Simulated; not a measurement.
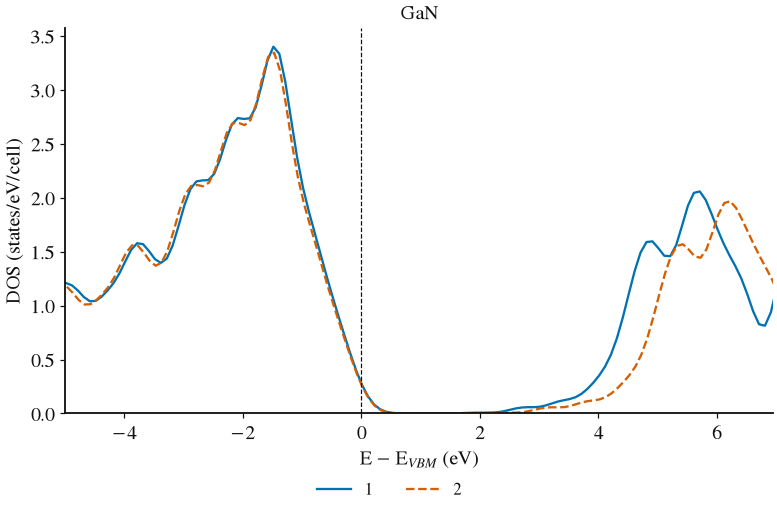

Total densities of states of wurtzite GaN, space group P6_3mc, 4 atoms in the cell (a = 3.180 Å, c = 5.166 Å (hexagonal axes)), by two methods on the same cell. The DOS curves are built from the levels of the k mesh with Gaussians 0.55 eV wide, which also blur the band edges; ripples of that width can come from the mesh. Each is counted from its own valence-band top.

Which curve is which? The methods: r2SCAN, BPBE.

Answer. 1 is BPBE; 2 is r2SCAN. BPBE gives a gap of 1.95 eV and r2SCAN gives a gap of 2.38 eV.

Settings. BPBE: built-in PAW, no spin polarisation, no spin-orbit coupling, 10×10×5 k mesh, 420 eV cutoff, Fermi-Dirac smearing of 0.05 eV. r2SCAN: built-in PAW, no spin polarisation, no spin-orbit coupling, 10×10×5 k mesh, 500 eV cutoff, Fermi-Dirac smearing of 0.05 eV.

Gaps are the smallest over all k points computed. The cell is at 7 GPa in BPBE and 1 GPa in r2SCAN. The PAW data sets were made with another functional. LDA, GGA and most meta-GGA functionals understate gaps.

Wall time of the runs with 4 atoms in the input: BPBE band structure, 4.9 s on 2 threads of Intel Xeon 6975P-C (Granite Rapids); r2SCAN band structure, 24 s on 2 threads of Intel Xeon at 2.5 GHz (Skylake/Cascade Lake). The times give a sense of scale, and aren't a controlled comparison. The hosts were shared, and the program was a development build.
